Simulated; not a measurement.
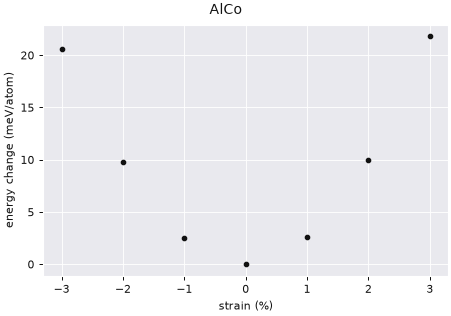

Plotted: energy change against strain for AlCo, space group Pm-3m (No. 221).

Starting cell:
```yaml
crystal:
  lattice:
    - [2.82259, 0.00000, 0.00000]
    - [0.00000, 2.82259, 0.00000]
    - [0.00000, 0.00000, 2.82259]
  atoms:
    - { symbol: Al, position: [0.00000, 0.00000, 0.00000] }
    - { symbol: Co, position: [0.50000, 0.50000, 0.50000] }
```

Calculation: energy, stress and cell of a relaxed crystal along a series of strains, atoms and what the cell freedom names relaxed within the symmetry; stress is positive in compression; plane waves with PAW datasets, Γ-centred k mesh; energies extrapolated to zero smearing. Level: PBEsol, no spin polarisation.

```tsv
setting	value
wave cutoff	420 eV
k mesh	18×18×18
occupations	Gaussian
smearing width	0.1 eV
strain kind	biaxial in the ab plane
cell freedom	length and tilt of c free
```

From this curve and the settings, what does the calculation give for the volume change, c/a and stress xx at the same points?

The volume change rises from −2.62 % at strain −3 % to 3.90 % at 3 %. The c/a falls from 1.0669 at strain −3 % to 0.9508 at 3 %. The stress xx falls from 9.06 GPa at strain −3 % to −9.71 GPa at 3 %, and changes sign near 0 %.

```json
{"strain (%)": "-3", "volume change (%)": "-2.62", "c/a": "1.0669", "stress xx (GPa)": "9.06"}
{"strain (%)": "-2", "volume change (%)": "-1.96", "c/a": "1.0417", "stress xx (GPa)": "6.36"}
{"strain (%)": "-1", "volume change (%)": "-1.11", "c/a": "1.0192", "stress xx (GPa)": "3.38"}
{"strain (%)": "0", "volume change (%)": "0.00", "c/a": "1.0000", "stress xx (GPa)": "-0.02"}
{"strain (%)": "1", "volume change (%)": "1.24", "c/a": "0.9826", "stress xx (GPa)": "-3.45"}
{"strain (%)": "2", "volume change (%)": "2.55", "c/a": "0.9663", "stress xx (GPa)": "-6.69"}
{"strain (%)": "3", "volume change (%)": "3.90", "c/a": "0.9508", "stress xx (GPa)": "-9.71"}
```

Caveats: no spin polarisation, a magnetic state may lie lower.

Wall times with 2 atoms in the input: PBEsol single point, 4.2 s on one thread of Intel Xeon Platinum 8488C (Sapphire Rapids); PBEsol cell relaxation (6 runs), 28 to 73 s each on one thread of AMD EPYC 7R43 (Zen 3). Launch command: `dft run input.yaml --threads 1 --pin off --max-ram 2560MiB --backend cpu --events-out ev --progress --plain --runs-dir out`. The times give a sense of scale, and aren't a controlled comparison. The hosts were shared with other jobs. The program was a development build.
